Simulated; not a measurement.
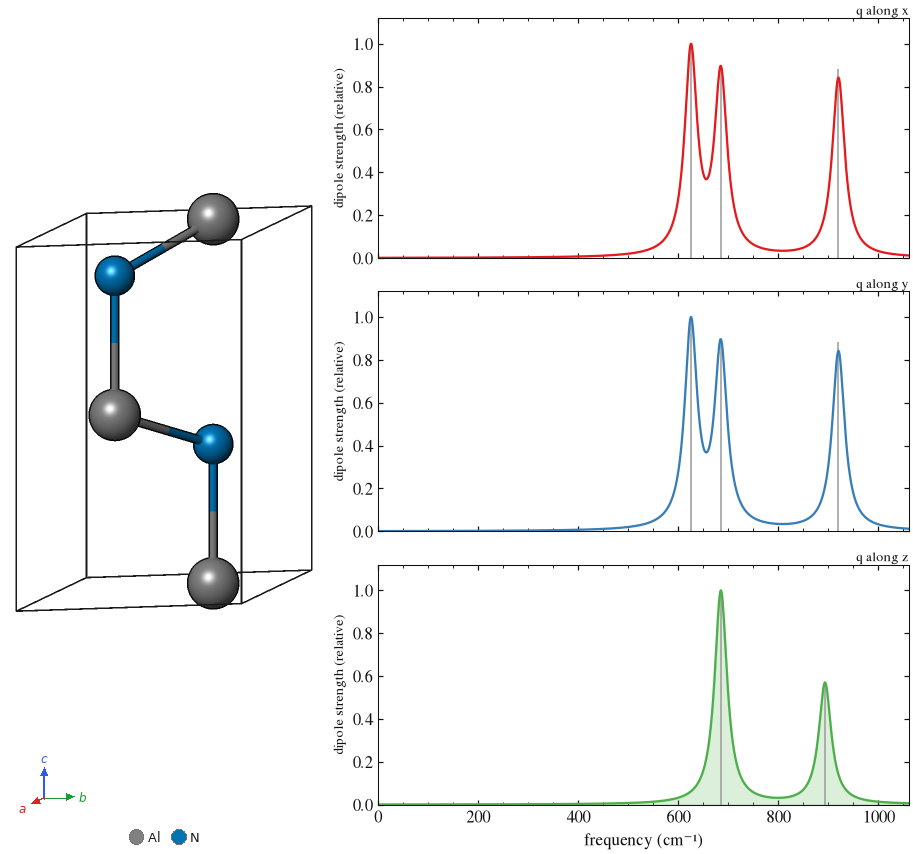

Polar optical modes, transverse and longitudinal, for each direction of approach to the zone centre for AlN, space group P6_3mc (No. 186). Lines are broadened by Lorentzians of 30 cm⁻¹ full width; each panel is scaled to its strongest line. The conventional cell is drawn beside the plot.

Along x the polar lines lie at 625.6, 685.3, 920.2 cm⁻¹; along y the polar lines lie at 625.6, 685.3, 920.2 cm⁻¹; along z the polar lines lie at 685.3, 893.3 cm⁻¹ (lines above 2 % of the strongest).

Method: optical phonons of an insulator on the approach to the zone centre along x, y and z with the field of polar modes, imaginary frequencies are negative, field response on a mesh refined by the program; plane waves with PAW datasets. Level: PBE, no spin polarisation.

```
    setting    value
wave cutoff   420 eV
     k mesh  12×12×6
occupations    fixed
   pressure    8 GPa
```

Structure:
```xyz
4
Lattice="3.0930 0.0000 0.0000 -1.5465 2.6786 0.0000 0.0000 0.0000 4.9453" Properties=species:S:1:pos:R:3 pbc="T T T"
Al    0.0000    1.7858    0.0067
Al    1.5465    0.8929    2.4794
N     0.0000    1.7858    1.8972
N     1.5465    0.8929    4.3699
```

Input of the run:
```
crystal:
  lattice:
    - [3.0930163755, 0.0, 0.0]
    - [-1.5465081878, 2.6786307555, 0.0]
    - [0.0, 0.0, 4.9453226354]
  atoms:
    - { symbol: Al, position: [0.3333333333, 0.6666666667, 0.0013559258] }
    - { symbol: Al, position: [0.6666666667, 0.3333333333, 0.5013559258] }
    - { symbol: "N", position: [0.3333333333, 0.6666666667, 0.3836440742] }
    - { symbol: "N", position: [0.6666666667, 0.3333333333, 0.8836440742] }
basis:
  ecutwfc: 420
kpoints:
  mp_grid: { grid: [12, 12, 6] }
hamiltonian:
  xc: pbe
scf:
  occupations: { method: fixed }
output:
  eigenvalues: true
phonons:
  method: dfpt
  dielectric: true
  rigid_motions: translations
  eigenvectors: true
```

Command:
```bash
dft run input.yaml --threads 1 --pin off --max-ram 3072MiB --backend cpu --events-out ev --progress --plain --runs-dir out
```

Timing: the PBE phonon run behind this took 2 min of wall time on one thread of Intel Xeon Platinum 8259CL (Skylake/Cascade Lake), with a peak memory of 0.81 GiB. The host was shared, and the program was a development build.
